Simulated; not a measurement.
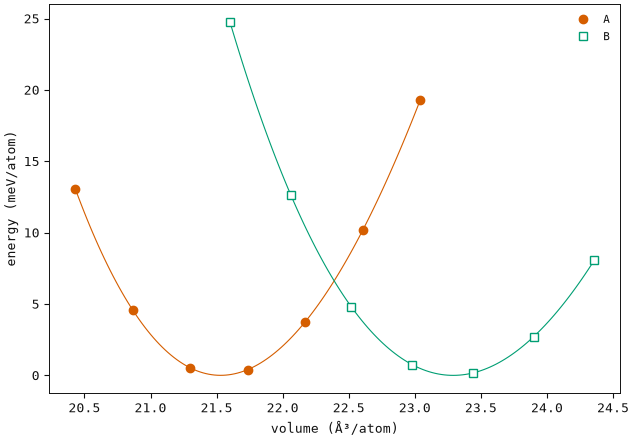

The figure compares two calculations of the energy against volume, each curve from its own zero. The first is for HgS, space group Fm-3m (No. 225).

The cell holds 2 atoms.

Computed with an electronic-structure code: all-electron LAPW DFT, no spin polarisation; energies at scaled volumes of the given cell, shape and fractions fixed, counted from the fit's minimum, third-order Birch-Murnaghan fit. Level: PBE.

k mesh 8×8×8; occupations Fermi–Dirac; smearing width 0.05 eV; potentials all electron LAPW, scalar relativistic; program settings basis error eV/atom 0.0005.

In the second, Hg is replaced by Ca on all its sites, which gives CaS in the same structure. The second calculation uses k mesh 8×8×8.

Which of A and B is the second calculation, and what did the change do?

Answer. B. The equilibrium volume rises from 21.53 to 23.29 Å³/atom (+8.2 %) and the bulk modulus falls from 67.0 to 57.0 GPa (−15 %).

For HgS, limits of the calculation: spin-orbit coupling left out, heavy elements.

V0 and the bulk modulus come from third-order Birch–Murnaghan fits.

Time and hardware: of two timed runs behind this (PBE equation of state; inputs of 2 atoms), the shorter needed 27 s of wall time and the longer 50 s, on one thread of Arm Neoverse V1 or Intel Xeon Platinum 8375C (Ice Lake). The hosts were shared, and the program was a development build.
